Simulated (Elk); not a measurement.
**WSi$_{2}$: 7 runs along one coordinate**

System: WSi$_{2}$ (I4/mmm, 3 atoms in the cell).
Method: Kohn-Sham DFT of a periodic cell, PBEsol, APW+lo converged, no spin polarisation (Elk 11.2.3 (patched build)).

The 7 runs differ only in the geometry, by an even scaling of the cell at fixed fractional positions. The structure derives from an entry of the Crystallography Open Database.

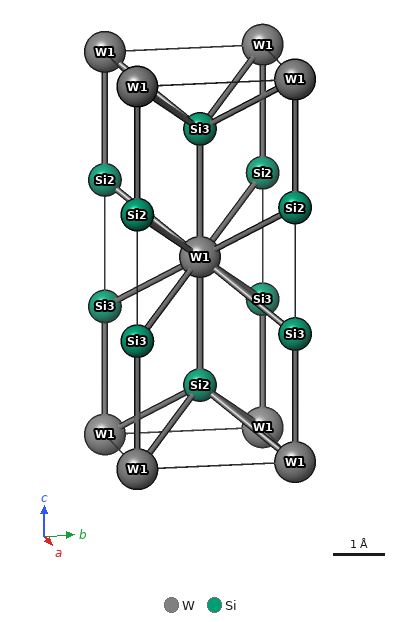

Figure 1. The structure of run 4 (ball-and-stick view of the cell 2 times as large as that of the calculation, set on its symmetry axes, seen slightly off an axis; atoms are numbered from 1 in the order of the input). An atom can appear more than once, as a periodic image.

**Input of run 4**
```
tasks
  0

xctype
  22

rgkmax
  10.0

gmaxvr
  20.0

lmaxapw
  10

lmaxo
  10

nrmtscf
  1.5

nxlo
  2

lorbcnd
  .true.

nempty
  8

epspot
  1e-06

epsengy
  1e-05

maxscl
  120

stype
  3

swidth
  0.001837466

tforce
  .true.

sppath
  './'

avec
  -3.03660090966 3.03660090966 7.39818329160
  3.03660090966 -3.03660090966 7.39818329160
  3.03660090966 3.03660090966 -7.39818329160

atoms
  2
  'W.in'
  1
  0.0000000000 0.0000000000 0.0000000000   0.000 0.000 0.000
  'Si.in'
  2
  0.6653000000 0.6653000000 0.0000000000   0.000 0.000 0.000
  0.3347000000 0.3347000000 0.0000000000   0.000 0.000 0.000

ngridk
  12 12 12
```

Command:
```bash
OMP_NUM_THREADS=8 elk
```

Run 2 differs from it as follows:
```diff
-  -3.03660090966 3.03660090966 7.39818329160
-  3.03660090966 -3.03660090966 7.39818329160
-  3.03660090966 3.03660090966 -7.39818329160
+  -2.99556073134 2.99556073134 7.29819558482
+  2.99556073134 -2.99556073134 7.29819558482
+  2.99556073134 2.99556073134 -7.29819558482
```

**Results, with one run withheld**

```csv
run,volume per atom (Å³),"free energy per atom, from the lowest run given (meV)"
1,12.670,28.89
2,12.939,?
3,13.209,0.82
4,13.479,0.00
5,13.748,6.80
6,14.018,20.44
7,14.287,40.22
```

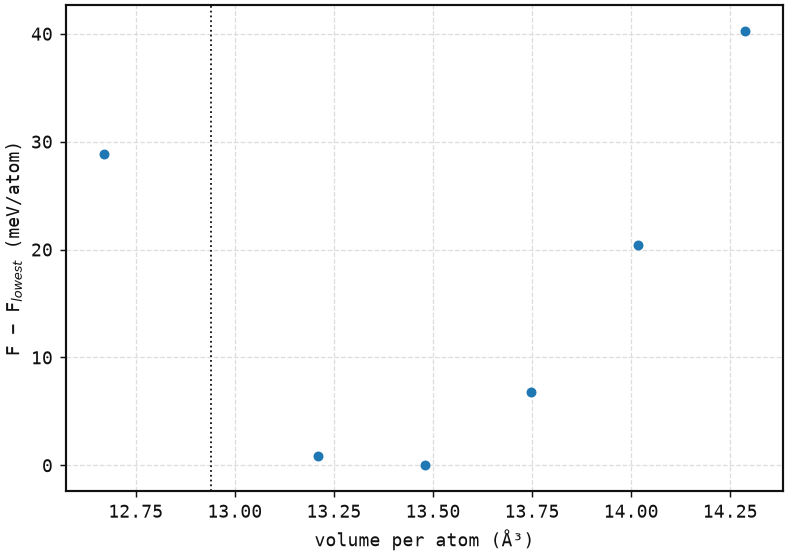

Figure 2. Free energy per atom of the runs given; the dotted line marks run 2.

What should run 2 give?

A cubic polynomial in V^(−2/3) (the Birch–Murnaghan form), fitted to the 6 runs given, misses them by at most 0.01 meV per atom. With x = V^(−2/3) − 0.17594 Å⁻², it reads F = 1.0958 − 2194.8 x + 6.9524e+05 x² + 6.2404e+05 x³ (meV per atom). At run 2 it gives 10.16 meV per atom, and the run itself gives 10.13. The fit has its minimum at 13.370 Å³ per atom, where V d²F/dV² gives 234 GPa. Cell shape and fractional positions are held, so this is the stiffness under even scaling; the relaxed bulk modulus wasn't computed.

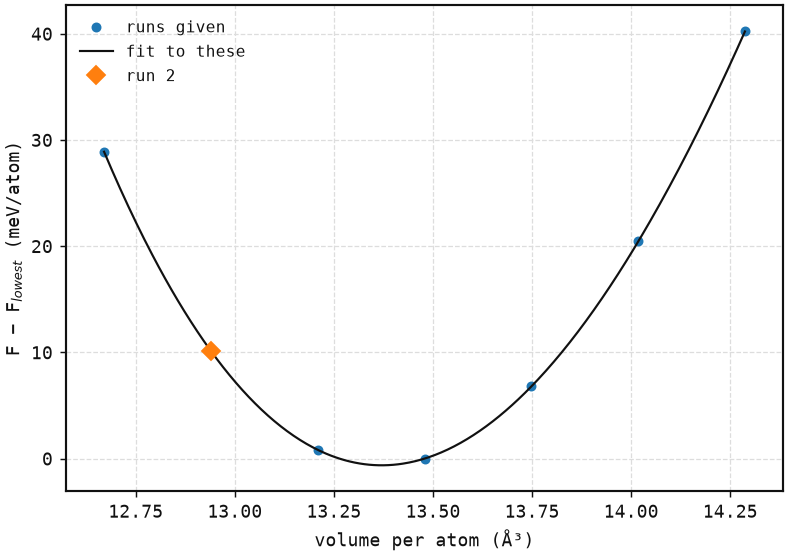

Figure 3. The fit and the withheld run.

**End of the output (run 2)**
```
[...]
  species : 2 (Si)
   atom 1                    :    11.92331287     (  0.3261130492E-02)
   atom 2                    :    11.92331287     (  0.3261130492E-02)
 total in muffin-tins        :    96.55551250
 total calculated charge     :    101.9934856
 total charge                :    102.0000000
 error                       :   0.6514368660E-02

┌──────────────────────────────┐
│ Self-consistent loop stopped │
└──────────────────────────────┘

Warning : core states of species 2 leak from the muffin-tin :   0.3261130492E-02

Wrote STATE.OUT

Warning : forces can be off the total's slope at a low rgkmax or by a GGA

Forces :
 species :    1 (W)
  atom :    1
   Hellmann-Feynman          :     0.00000000    0.00000000    0.00000000
   IBS                       :    -0.00000000    0.00000000   -0.00000000
   total force               :    -0.00000000    0.00000000    0.00000000
   total magnitude           :     0.00000000
 species :    2 (Si)
  atom :    1
   Hellmann-Feynman          :    -0.00000000    0.00000000    0.03885388
   IBS                       :     0.00000000   -0.00000000   -0.03614709
   total force               :    -0.00000000    0.00000000    0.00270680
   total magnitude           :     0.00270680
  atom :    2
   Hellmann-Feynman          :     0.00000000   -0.00000000   -0.03885388
   IBS                       :    -0.00000000    0.00000000    0.03614709
   total force               :     0.00000000   -0.00000000   -0.00270680
   total magnitude           :     0.00270680
```

The program warns: core states of species 2 leak from the muffin-tin; forces can be off the total's slope: 2 to 8 per cent in diamond at rgkmax 7 and under, 4e-4 Ha/bohr in iron by PBE: check them with a larger rgkmax. Spin–orbit coupling is left out, which matters for W.

Time and hardware: 7 timed runs behind this (PBEsol equation of state; inputs of 3 atoms) took 82 to 93 s of wall time each (median 86 s), on 8 threads of AMD EPYC 9R45 (Zen 5). The hosts were shared with other jobs.
